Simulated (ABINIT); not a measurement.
**Electronic-structure run of BN (part 2 of 2)**

The same run, continued: BN (2 atoms in the cell); Kohn-Sham DFT of a periodic cell, PBEsol, JTH PAW PBE v2.0, no spin polarisation (ABINIT 10.8.3); cutoff 707.5 eV, 12×12×12 k-mesh, fermi-dirac of 0.05 eV. The structure derives from a Materials Project entry.

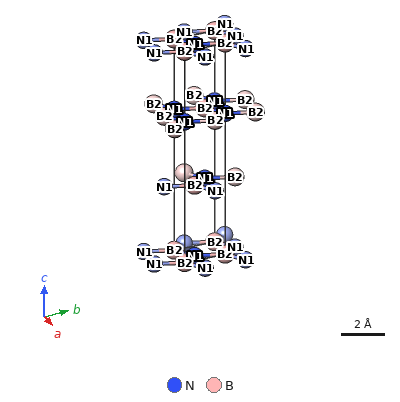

Fig. 1: The structure as given in the input (ball-and-stick view of the cell 3 times as large as that of the calculation, set on its symmetry axes, seen slightly off an axis; neighbours outside the cell are drawn fainter; atoms are numbered from 1 in the order of the input).

Log, continued
```
================================================================================
 Non-SCF case, kpt    1 (  0.00000  0.00000  0.00000), residuals and eigenvalues=
  1.42E-12  5.67E-12  5.25E-12  3.53E-12  3.86E-12  1.46E-12  3.60E-12  2.89E-12
  3.18E-12  6.71E-12  7.28E-10  2.09E-09  1.03E-08  6.21E-12
 -5.4663E-01 -4.9347E-02  5.9397E-02  5.9397E-02  2.8845E-01  5.3311E-01
  5.3311E-01  5.8709E-01  6.4562E-01  1.0493E+00  1.1237E+00  1.1696E+00
  1.1696E+00  1.2668E+00
 Non-SCF case, kpt    2 (  0.04167  0.00000  0.00000), residuals and eigenvalues=
  1.69E-12  2.65E-12  4.39E-13  9.98E-12  3.35E-12  2.29E-12  9.33E-13  2.94E-12
  5.94E-12  7.92E-12  6.07E-12  3.65E-11  7.71E-10  3.10E-05
 -5.4535E-01 -4.7973E-02  5.3935E-02  5.6904E-02  2.9114E-01  5.3230E-01
  5.3871E-01  5.8264E-01  6.4987E-01  1.0529E+00  1.1031E+00  1.1492E+00
  1.1665E+00  1.2858E+00
 Non-SCF case, kpt    3 (  0.08333  0.00000  0.00000), residuals and eigenvalues=
  8.76E-12  1.24E-12  3.79E-12  2.52E-12  4.46E-12  6.94E-12  8.61E-13  4.37E-12
  8.43E-12  3.84E-12  6.41E-12  4.95E-12  1.81E-09  2.76E-05
 -5.4153E-01 -4.3864E-02  3.8409E-02  4.9845E-02  2.9884E-01  5.3017E-01
  5.5504E-01  5.6972E-01  6.6182E-01  1.0518E+00  1.0669E+00  1.1119E+00
  1.1689E+00  1.3134E+00
 Non-SCF case, kpt    4 (  0.12500  0.00000  0.00000), residuals and eigenvalues=
  5.16E-12  8.90E-12  3.74E-12  9.28E-12  9.11E-13  1.23E-12  9.53E-13  1.15E-12
  6.62E-13  7.03E-12  5.74E-12  6.46E-12  1.83E-10  1.13E-05
 -5.3523E-01 -3.7076E-02  1.4930E-02  3.9299E-02  3.1078E-01  5.2727E-01
  5.4954E-01  5.8087E-01  6.7949E-01  1.0011E+00  1.0740E+00  1.0798E+00
  1.1744E+00  1.3303E+00
 Non-SCF case, kpt    5 (  0.16667  0.00000  0.00000), residuals and eigenvalues=
  5.21E-12  6.47E-12  1.25E-12  3.83E-13  1.16E-12  1.66E-12  5.85E-12  4.79E-12
  5.82E-12  1.15E-12  9.69E-12  4.83E-12  3.41E-10  7.53E-06
 -5.2653E-01 -2.7930E-02 -1.3851E-02  2.6612E-02  3.2618E-01  5.2061E-01
  5.2726E-01  6.1458E-01  7.0047E-01  9.5114E-01  1.0387E+00  1.0943E+00
  1.1787E+00  1.3327E+00
 Non-SCF case, kpt    6 (  0.20833  0.00000  0.00000), residuals and eigenvalues=
  6.24E-12  7.23E-13  1.98E-12  2.22E-12  5.21E-13  2.10E-12  2.05E-12  1.76E-12
  5.46E-13  9.39E-13  6.17E-12  5.19E-11  7.68E-10  1.72E-05
 -5.1559E-01 -4.6932E-02 -1.5361E-02  1.3065E-02  3.4424E-01  4.9234E-01
  5.2304E-01  6.5447E-01  7.2199E-01  9.0700E-01  1.0070E+00  1.0978E+00
  1.1831E+00  1.3158E+00
 Non-SCF case, kpt    7 (  0.25000  0.00000  0.00000), residuals and eigenvalues=
  3.81E-12  9.70E-13  3.30E-12  1.83E-12  4.74E-12  4.85E-12  3.13E-12  7.77E-12
  1.84E-12  2.86E-12  1.93E-12  1.59E-10  2.43E-08  8.41E-06
 -5.0264E-01 -8.0831E-02 -1.2253E-03 -2.8174E-04  3.6357E-01  4.6083E-01
  5.2153E-01  6.9882E-01  7.4016E-01  8.7136E-01  9.7929E-01  1.0808E+00
  1.1912E+00  1.2985E+00
 Non-SCF case, kpt    8 (  0.29167  0.00000  0.00000), residuals and eigenvalues=
  5.27E-12  4.82E-12  9.53E-13  2.78E-12  7.48E-12  1.94E-12  1.44E-12  3.50E-12
  7.30E-12  5.29E-12  3.76E-12  7.72E-12  6.27E-08  5.40E-07
 -4.8804E-01 -1.1478E-01 -1.2620E-02  1.4923E-02  3.7896E-01  4.3372E-01
  5.2174E-01  7.4579E-01  7.4808E-01  8.4862E-01  9.5572E-01  1.0503E+00
  1.1983E+00  1.2904E+00
 Non-SCF case, kpt    9 (  0.33333  0.00000  0.00000), residuals and eigenvalues=
  9.08E-13  2.60E-12  3.99E-12  3.54E-12  4.68E-13  2.10E-12  1.48E-12  3.35E-12
  5.37E-12  1.40E-12  3.85E-12  2.62E-12  5.72E-09  3.47E-07
 -4.7239E-01 -1.4725E-01 -2.3357E-02  3.2412E-02  3.7178E-01  4.2995E-01
  5.2486E-01  7.3912E-01  7.9320E-01  8.4152E-01  9.3637E-01  1.0197E+00
  1.1982E+00  1.2881E+00
 Non-SCF case, kpt   10 (  0.37500  0.00000  0.00000), residuals and eigenvalues=
  3.27E-12  4.73E-12  8.59E-12  2.72E-12  3.49E-12  2.98E-12  9.45E-13  4.12E-12
  4.92E-12  8.35E-12  5.06E-12  9.10E-12  5.35E-08  6.29E-06
 -4.5666E-01 -1.7662E-01 -3.2074E-02  5.0196E-02  3.4626E-01  4.4452E-01
  5.3295E-01  7.1739E-01  8.3819E-01  8.4129E-01  9.2130E-01  9.9905E-01
  1.1911E+00  1.2874E+00
 Non-SCF case, kpt   11 (  0.41667  0.00000  0.00000), residuals and eigenvalues=
  1.15E-12  5.90E-12  1.21E-12  1.71E-12  6.88E-13  1.55E-12  1.18E-12  2.04E-12
  1.83E-12  1.33E-12  6.44E-12  3.82E-12  4.22E-10  4.12E-08
 -4.4242E-01 -2.0088E-01 -3.8484E-02  6.6506E-02  3.2119E-01  4.5785E-01
  5.4793E-01  6.9052E-01  8.3869E-01  8.7665E-01  9.1056E-01  9.9188E-01
  1.1802E+00  1.2865E+00
 Non-SCF case, kpt   12 (  0.45833  0.00000  0.00000), residuals and eigenvalues=
  4.49E-12  2.00E-12  3.60E-12  3.39E-12  3.66E-12  9.11E-12  5.35E-12  1.57E-12
  5.20E-12  4.96E-12  2.25E-12  1.45E-11  9.83E-10  3.91E-07
 -4.3203E-01 -2.1739E-01 -4.2399E-02  7.8576E-02  3.0324E-01  4.6536E-01
  5.6744E-01  6.6437E-01  8.3427E-01  9.0184E-01  9.0568E-01  9.9326E-01
  1.1701E+00  1.2856E+00
 Non-SCF case, kpt   13 (  0.50000  0.00000  0.00000), residuals and eigenvalues=
  3.59E-12  7.58E-12  1.41E-12  1.39E-12  3.40E-12  5.70E-12  9.18E-12  5.51E-13
  2.02E-12  4.09E-12  7.04E-12  2.36E-12  8.06E-09  1.20E-08
 -4.2813E-01 -2.2334E-01 -4.3715E-02  8.3144E-02  2.9663E-01  4.6762E-01
  5.7877E-01  6.5105E-01  8.3220E-01  9.0150E-01  9.1359E-01  9.9499E-01
  1.1660E+00  1.2853E+00
 Non-SCF case, kpt   14 (  0.50000  0.02466 -0.02466), residuals and eigenvalues=
  1.56E-12  1.81E-12  6.22E-12  3.80E-12  1.44E-12  3.09E-12  6.23E-12  1.32E-12
  1.97E-12  9.86E-12  9.09E-12  1.28E-12  2.14E-09  2.89E-08
 -4.2724E-01 -2.2229E-01 -4.8923E-02  8.4313E-02  2.9661E-01  4.7454E-01
  5.7950E-01  6.5057E-01  8.0283E-01  9.0849E-01  9.2947E-01  1.0047E+00
  1.1592E+00  1.2801E+00
 Non-SCF case, kpt   15 (  0.50000  0.04931 -0.04931), residuals and eigenvalues=
  2.84E-12  9.94E-13  2.72E-12  9.11E-12  1.73E-12  1.28E-12  2.12E-12  1.84E-12
  5.23E-12  7.96E-12  1.01E-11  1.56E-11  9.81E-10  3.38E-07
 -4.2465E-01 -2.1917E-01 -6.3380E-02  8.7698E-02  2.9623E-01  4.9331E-01
  5.8206E-01  6.4796E-01  7.6302E-01  8.9660E-01  9.5540E-01  1.0379E+00
  1.1438E+00  1.2705E+00
 Non-SCF case, kpt   16 (  0.50000  0.07397 -0.07397), residuals and eigenvalues=
  3.90E-12  1.52E-12  8.98E-13  7.66E-13  3.64E-12  3.59E-12  4.70E-13  1.28E-12
  4.79E-12  7.31E-12  9.36E-12  1.79E-11  7.97E-10  1.54E-07
 -4.2061E-01 -2.1402E-01 -8.4221E-02  9.2895E-02  2.9466E-01  5.1722E-01
  5.8876E-01  6.4088E-01  7.3813E-01  8.8105E-01  9.5789E-01  1.0788E+00
  1.1297E+00  1.2712E+00
 Non-SCF case, kpt   17 (  0.50000  0.09862 -0.09862), residuals and eigenvalues=
  1.65E-12  6.71E-12  2.52E-12  7.55E-12  2.51E-12  5.09E-12  8.14E-13  4.57E-12
  9.50E-13  3.44E-12  6.29E-12  1.61E-09  9.11E-09  2.36E-05
 -4.1562E-01 -2.0700E-01 -1.0800E-01  9.9084E-02  2.9097E-01  5.3358E-01
  6.0672E-01  6.3148E-01  7.3249E-01  8.6377E-01  9.4553E-01  1.0941E+00
  1.1236E+00  1.3034E+00
 Non-SCF case, kpt   18 (  0.50000  0.12328 -0.12328), residuals and eigenvalues=
  8.62E-12  2.50E-12  3.40E-12  2.26E-12  9.57E-13  1.50E-12  1.77E-12  1.04E-12
  3.42E-12  5.08E-12  1.99E-12  2.67E-12  3.74E-08  5.12E-05
 -4.1048E-01 -1.9850E-01 -1.3122E-01  1.0475E-01  2.8496E-01  5.3731E-01
  6.2311E-01  6.3997E-01  7.4120E-01  8.4596E-01  9.2646E-01  1.0808E+00
  1.1242E+00  1.3412E+00
 Non-SCF case, kpt   19 (  0.50000  0.14793 -0.14793), residuals and eigenvalues=
  1.13E-12  1.65E-12  1.11E-12  4.45E-12  9.67E-12  1.82E-12  9.88E-12  6.34E-12
  5.98E-12  1.00E-11  8.37E-12  3.37E-11  3.73E-09  5.20E-05
 -4.0640E-01 -1.8994E-01 -1.4961E-01  1.0738E-01  2.7841E-01  5.3842E-01
  6.2144E-01  6.7108E-01  7.5876E-01  8.3100E-01  9.0787E-01  1.0564E+00
  1.1266E+00  1.3046E+00
 Non-SCF case, kpt   20 (  0.50000  0.17259 -0.17259), residuals and eigenvalues=
  1.69E-12  3.00E-12  7.08E-12  1.00E-12  4.38E-12  1.69E-12  1.89E-12  1.70E-12
  1.79E-12  3.70E-12  3.68E-12  2.74E-10  2.89E-07  2.55E-05
 -4.0495E-01 -1.8609E-01 -1.5572E-01  1.0366E-01  2.7540E-01  5.4398E-01
  6.2080E-01  6.9027E-01  7.7712E-01  8.2870E-01  8.9469E-01  1.0318E+00
  1.1274E+00  1.2712E+00
 Non-SCF case, kpt   21 (  0.50000  0.19724 -0.19724), residuals and eigenvalues=
  3.54E-12  7.89E-12  4.29E-12  2.66E-12  8.37E-12  4.80E-13  1.37E-12  3.33E-12
  5.15E-12  2.72E-12  5.85E-12  1.65E-12  8.47E-08  2.71E-07
 -4.0767E-01 -1.8748E-01 -1.4689E-01  9.1426E-02  2.7990E-01  5.5528E-01
  6.1963E-01  6.8967E-01  7.9094E-01  8.4057E-01  8.9264E-01  1.0123E+00
  1.1255E+00  1.2445E+00

--- !ResultsGS
iteration_state: {dtset: 2, }
comment   : Summary of ground state results
lattice_vectors:
- [  2.3642775,   1.3650163,   6.3739223, ]
- [ -2.3642775,   1.3650163,   6.3739223, ]
- [  0.0000000,  -2.7300325,   6.3739223, ]
lattice_lengths: [   6.93397,    6.93397,    6.93397, ]
lattice_angles: [ 39.872,  39.872,  39.872, ] # degrees, (23, 13, 12)
lattice_volume:   1.2342249E+02
convergence: {deltae:  0.000E+00, res2:  0.000E+00, residm:  9.997E-12, diffor:  0.000E+00, }
etotal    :  -1.29414530E+01
entropy   :   0.00000000E+00
fermie    :   1.55077350E-01
cartesian_stress_tensor: null
pressure_GPa: null
xred      :
- [  6.6724E-01,   6.6724E-01,   6.6724E-01,  N]
- [  3.2880E-04,   3.2880E-04,   3.2880E-04,  B]
cartesian_forces: null
force_length_stats: {min: null, max: null, mean: null, }
...

 Integrated electronic density in atomic spheres:
 ------------------------------------------------
 Atom  Sphere_radius  Integrated_density
    1        1.20497          2.72285025
    2        1.70617          2.23022094

================================================================================

 ----iterations are completed or convergence reached----

 Mean square residual over all n,k,spin=   35.534E-13; max=  99.970E-13
 reduced coordinates (array xred) for    2 atoms
       0.667238200000      0.667238200000      0.667238200000
       0.000328800000      0.000328800000      0.000328800000

 cartesian coordinates (angstrom) at end:
    1      0.00000000000000     0.00000000024483     6.75165204020891
    2      0.00000000000000     0.00000000000012     0.00332706249555
 length scales=  6.933971632731  6.933971632731  6.933971632731 bohr
              =  3.669299766600  3.669299766600  3.669299766600 angstroms
 Eigenvalues (   eV  ) for nkpt=  21  k points:
 kpt#   1, nband= 14, wtk=  1.00000, kpt=  0.0000  0.0000  0.0000 (reduced coord)
 -14.87447   -1.34281    1.61629    1.61629    7.84910   14.50676   14.50676   15.97546
  17.56816   28.55410   30.57842   31.82577   31.82577   34.47023
 kpt#   2, nband= 14, wtk=  1.00000, kpt=  0.0417  0.0000  0.0000 (reduced coord)
 -14.83971   -1.30540    1.46764    1.54845    7.92219   14.48469   14.65911   15.85452
  17.68389   28.64972   30.01610   31.27023   31.74172   34.98834
 kpt#   3, nband= 14, wtk=  1.00000, kpt=  0.0833  0.0000  0.0000 (reduced coord)
 -14.73591   -1.19359    1.04517    1.35634    8.13175   14.42666   15.10329   15.50283
  18.00900   28.62147   29.03109   30.25716   31.80740   35.73863
 kpt#   4, nband= 14, wtk=  1.00000, kpt=  0.1250  0.0000  0.0000 (reduced coord)
 -14.56438   -1.00889    0.40627    1.06938    8.45671   14.34779   14.95380   15.80619
  18.48989   27.24135   29.22403   29.38331   31.95639   36.19890
 kpt#   5, nband= 14, wtk=  1.00000, kpt=  0.1667  0.0000  0.0000 (reduced coord)
 -14.32772   -0.76000   -0.37689    0.72414    8.87576   14.16659   14.34737   16.72356
  19.06064   25.88174   28.26369   29.77815   32.07517   36.26531
 kpt#   6, nband= 14, wtk=  1.00000, kpt=  0.2083  0.0000  0.0000 (reduced coord)
 -14.02998   -1.27708   -0.41799    0.35550    9.36731   13.39733   14.23275   17.80905
  19.64643   24.68063   27.40173   29.87306   32.19383   35.80592
 kpt#   7, nband= 14, wtk=  1.00000, kpt=  0.2500  0.0000  0.0000 (reduced coord)
 -13.67750   -2.19953   -0.03334   -0.00767    9.89313   12.53973   14.19144   19.01587
  20.14078   23.71095   26.64784   29.41029   32.41538   35.33442
 kpt#   8, nband= 14, wtk=  1.00000, kpt=  0.2917  0.0000  0.0000 (reduced coord)
 -13.28032   -3.12338   -0.34341    0.40607   10.31211   11.80222   14.19735   20.29392
  20.35639   23.09200   26.00644   28.57931   32.60670   35.11344
 kpt#   9, nband= 14, wtk=  1.00000, kpt=  0.3333  0.0000  0.0000 (reduced coord)
 -12.85449   -4.00676   -0.63558    0.88196   10.11657   11.69958   14.28217   20.11241
  21.58421   22.89893   25.47990   27.74736   32.60587   35.05164
 kpt#  10, nband= 14, wtk=  1.00000, kpt=  0.3750  0.0000  0.0000 (reduced coord)
 -12.42634   -4.80597   -0.87278    1.36589    9.42211   12.09613   14.50233   19.52109
  22.80820   22.89261   25.06974   27.18545   32.41157   35.03165
 kpt#  11, nband= 14, wtk=  1.00000, kpt=  0.4167  0.0000  0.0000 (reduced coord)
 -12.03882   -5.46618   -1.04719    1.80971    8.74007   12.45873   14.90999   18.78988
  22.82196   23.85494   24.77768   26.99038   32.11381   35.00693
 kpt#  12, nband= 14, wtk=  1.00000, kpt=  0.4583  0.0000  0.0000 (reduced coord)
 -11.75603   -5.91551   -1.15373    2.13816    8.25149   12.66298   15.44074   18.07855
  22.70161   24.54041   24.64479   27.02806   31.84128   34.98352
 kpt#  13, nband= 14, wtk=  1.00000, kpt=  0.5000  0.0000  0.0000 (reduced coord)
 -11.65013   -6.07738   -1.18954    2.26245    8.07174   12.72468   15.74909   17.71610
  22.64525   24.53108   24.86017   27.07516   31.72908   34.97460
 kpt#  14, nband= 14, wtk=  1.00000, kpt=  0.5000  0.0247 -0.0247 (reduced coord)
 -11.62584   -6.04888   -1.33126    2.29426    8.07114   12.91293   15.76908   17.70284
  21.84602   24.72116   25.29224   27.33845   31.54459   34.83458
 kpt#  15, nband= 14, wtk=  1.00000, kpt=  0.5000  0.0493 -0.0493 (reduced coord)
 -11.55522   -5.96382   -1.72466    2.38637    8.06071   13.42368   15.83855   17.63199
  20.76293   24.39770   25.99789   28.24393   31.12459   34.57082
 kpt#  16, nband= 14, wtk=  1.00000, kpt=  0.5000  0.0740 -0.0740 (reduced coord)
 -11.44537   -5.82379   -2.29177    2.52779    8.01806   14.07435   16.02104   17.43927
  20.08556   23.97473   26.06543   29.35549   30.74122   34.59101
 kpt#  17, nband= 14, wtk=  1.00000, kpt=  0.5000  0.0986 -0.0986 (reduced coord)
 -11.30960   -5.63274   -2.93896    2.69620    7.91774   14.51952   16.50965   17.18355
  19.93200   23.50428   25.72922   29.77072   30.57444   35.46819
 kpt#  18, nband= 14, wtk=  1.00000, kpt=  0.5000  0.1233 -0.1233 (reduced coord)
 -11.16978   -5.40151   -3.57065    2.85042    7.75414   14.62094   16.95556   17.41447
  20.16909   23.01978   25.21029   29.40879   30.58974   36.49611
 kpt#  19, nband= 14, wtk=  1.00000, kpt=  0.5000  0.1479 -0.1479 (reduced coord)
 -11.05868   -5.16841   -4.07097    2.92184    7.57590   14.65121   16.91023   18.26099
  20.64701   22.61258   24.70444   28.74702   30.65541   35.49924
 kpt#  20, nband= 14, wtk=  1.00000, kpt=  0.5000  0.1726 -0.1726 (reduced coord)
 -11.01914   -5.06386   -4.23749    2.82086    7.49391   14.80232   16.89277   18.78334
  21.14664   22.55019   24.34582   28.07726   30.67928   34.58979
 kpt#  21, nband= 14, wtk=  1.00000, kpt=  0.5000  0.1972 -0.1972 (reduced coord)
 -11.09323   -5.10146   -3.99715    2.48783    7.61644   15.10985   16.86100   18.76676
  21.52264   22.87295   24.28987   27.54543   30.62698   33.86471

== END DATASET(S) ==============================================================
================================================================================

 -outvars: echo values of variables after computation  --------
            acell      6.9339716327E+00  6.9339716327E+00  6.9339716327E+00 Bohr
           etotal1    -1.2941452952E+01
            fcart1     5.1299081950E-21 -2.1230375976E-20 -8.3033126057E-05
                      -5.1299081950E-21  2.1230375976E-20  8.3033126057E-05
            rprim      3.4097017490E-01  1.9685922230E-01  9.1923108440E-01
                      -3.4097017490E-01  1.9685922230E-01  9.1923108440E-01
                       0.0000000000E+00 -3.9371844450E-01  9.1923108440E-01
           strten1    -4.7808676799E-05 -4.7808676896E-05 -1.8346480021E-05
                      -1.3706618069E-13  0.0000000000E+00  0.0000000000E+00
           xangst      4.8395821273E-17  2.4482977075E-10  6.7516520402E+00
                       6.2736431123E-20  1.2064658497E-13  3.3270624956E-03
             xred      6.6723820000E-01  6.6723820000E-01  6.6723820000E-01
                       3.2880000000E-04  3.2880000000E-04  3.2880000000E-04
 Calculation completed.
```

The run was set up as follows.

Input
```
ndtset 2

pp_dirpath "./"
pseudos "N.GGA_PBE-JTH.xml, B.GGA_PBE-JTH.xml"

acell 3.6692997666 3.6692997666 3.6692997666 Angstrom
rprim
     0.3409701749     0.1968592223     0.9192310844
    -0.3409701749     0.1968592223     0.9192310844
     0.0000000000    -0.3937184445     0.9192310844
ntypat 2
znucl 7 5
natom 2
typat 1 2
xred
     0.6672382000     0.6672382000     0.6672382000
     0.0003288000     0.0003288000     0.0003288000

ecut 26.0
pawecutdg 48.0
pawxcdev 0
pawovlp 30

ixc -116133

occopt 3
tsmear 0.05 eV

nstep 100

iomode 3
prtwf 0
prteig 0
prtebands 0
enunit 1
prtden1 1

kptopt1 1
ngkpt1 12 12 12
nshiftk1 1
shiftk1 0.0 0.0 0.0
nband1 8
tolvrs1 1.0e-9

iscf2 -2
getden2 1
nband2 14
nbdbuf2 4
tolwfr2 1.0e-11
kptopt2 -2
ndivsm2 8
prteig2 1
prtvol2 -3
kptbounds2
     0.0000000000     0.0000000000     0.0000000000
     0.5000000000     0.0000000000     0.0000000000
     0.5000000000     0.1972419765    -0.1972419765
```

Launch command:
```bash
abinit run.abi > log 2>&1
```

Results in brief

```tsv
quantity	value
outcome	converged
space group (tolerance 0.01 Å)	R3m (160)
electrons treated	8
free energy	−352.1549 eV
Fermi energy of the self-consistent step	4.220 eV
gap on the k-point mesh	4.17 eV
gap on the band path	4.57 eV
pressure	1.12 GPa
largest force (length of the vector)	0.004 eV/Å
hardware	1 thread of AMD EPYC (Zen 3), 192 GiB of memory available, shared host
wall time	61 s
peak memory	0.13 GiB
```
